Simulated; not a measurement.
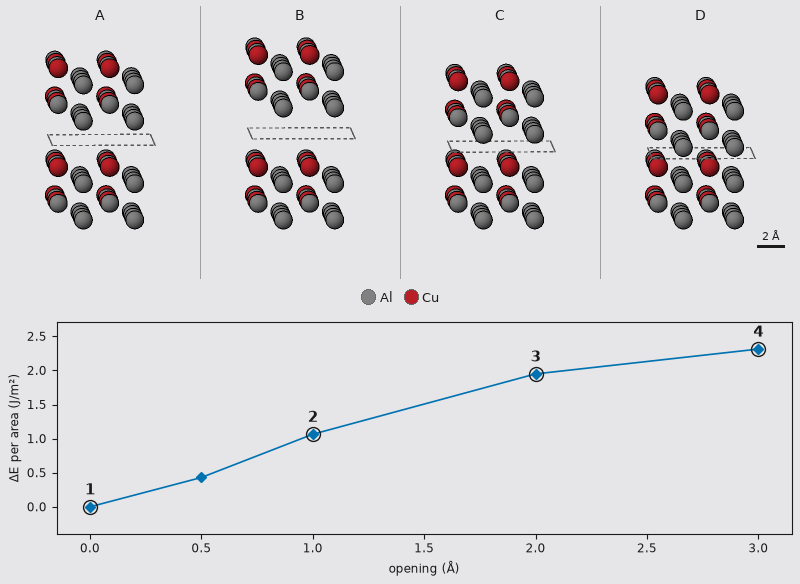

A scan of solid Al3Cu (Pm-3m): the crystal is pulled apart rigidly along the normal of the (1 1 0) plane of the conventional cell, at a cut between a plane of Al/Cu below and one of Al above, 1.38 Å apart. One cut stands in each cell, which starts 11.0 Å high; nothing is relaxed, and the dashed outline marks the cut. The frames are shuffled; the numbered points of the plot belong to them. The picture is a spheres-only view of the layers on both sides of the cut, seen from the side, nearly along the cut plane.

Level of theory: DFT PBEsol, scalar-relativistic, plane waves, PAW. Set-up: plane-wave cutoff 420 eV; k-point mesh 12 × 9 × 5; occupations gaussian; smearing width 0.15 eV; no spin polarisation. Energies (free energies at the smearing named) are counted from the relaxed crystal.

Question: Match the frames to the points.

Answer: Point 1 is frame D (the opening 0.00 Å, 0.000 J/m²); 2 is frame C (the opening 1.00 Å, 1.064 J/m²); 3 is frame A (the opening 2.00 Å, 1.949 J/m²); 4 is frame B (the opening 3.00 Å, 2.313 J/m²). At the widest opening, 3.00 Å, the energy has risen by 2.313 J/m², and it is still rising, so the work of separation is somewhat larger. The steepest rise lies between 0.50 Å and 1.00 Å, with a mean traction of about 13 GPa.

Run times: 5 of the runs behind this (PBEsol single point; inputs of 16 atoms) took 82 s to 2.1 min of wall time each (median 1.7 min), on 2 threads of Arm Neoverse V2. Launch command: `dft run input.yaml --threads 2 --pin off --max-ram 5120MiB --backend cpu --events-out ev --progress --plain --runs-dir out`. The hosts were shared, and the program was a development build.
